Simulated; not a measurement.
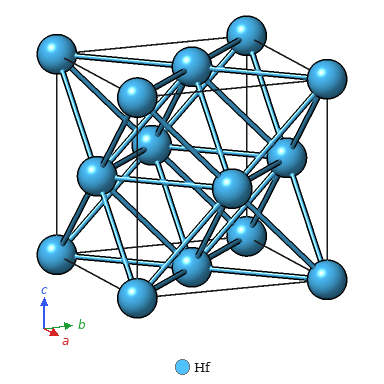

System: Hf, space group Fm-3m (No. 225). The picture shows the conventional cell.

Starting cell:
```
Hf
1.0
     0.00000    2.22000    2.22000
     2.22000    0.00000    2.22000
     2.22000    2.22000    0.00000
Hf
1
Direct
  0.00000 0.00000 0.00000
```

Calculation: periodic Kohn-Sham DFT of a crystal at fixed atoms, scaled to the stated factor times the given cell; pressure positive in compression, energy less spherical unpolarised free atoms. Level: PBE.

- method: all-electron LAPW
- relativity: scalar
- k mesh: 13×13×13
- occupations: Fermi–Dirac
- smearing width: 0.03 eV
- basis error target: 1 (meV/atom)
- nucleus: Gaussian

V(given) is 21.88 Å³/atom.

Predict the energy less free atoms against V/V(given). The V/V(given) takes the values 0.96, 0.98, 1.00, 1.02, 1.04.

The energy less free atoms falls from −7.2173 eV/atom at V/V(given) 0.96 to −7.2546 eV/atom at 1.04. The volume at zero pressure from a fit of the pressures is 22.5 Å³/atom. The bulk modulus from that fit is 104 GPa.

```tsv
V/V(given)	energy less free atoms (eV/atom)
0.96	-7.2173
0.98	-7.2364
1.00	-7.2486
1.02	-7.2545
1.04	-7.2546
```

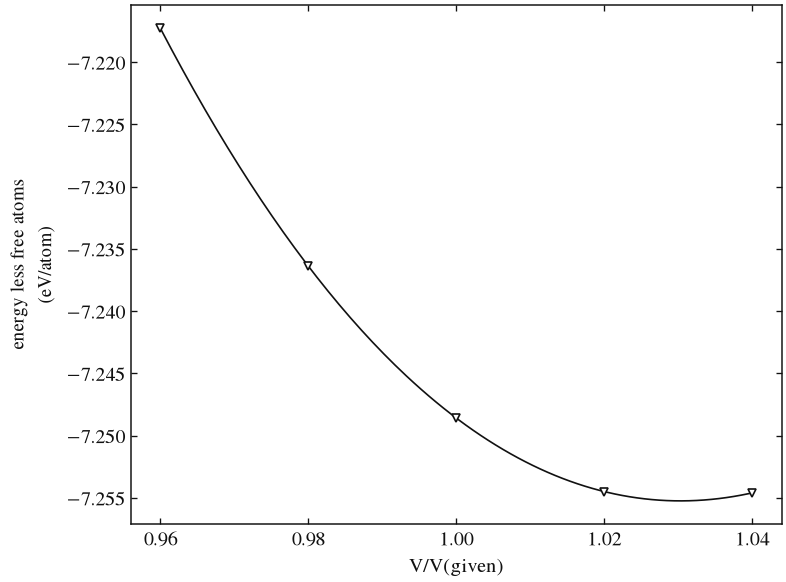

Limits of the calculation: no spin-orbit coupling on heavy atoms.

Run times: 5 timed runs behind this needed 11 to 14 s of wall time each (median 12 s), on one thread of Arm Neoverse V1 (where recorded). Some hosts were shared, and the program was a development build.
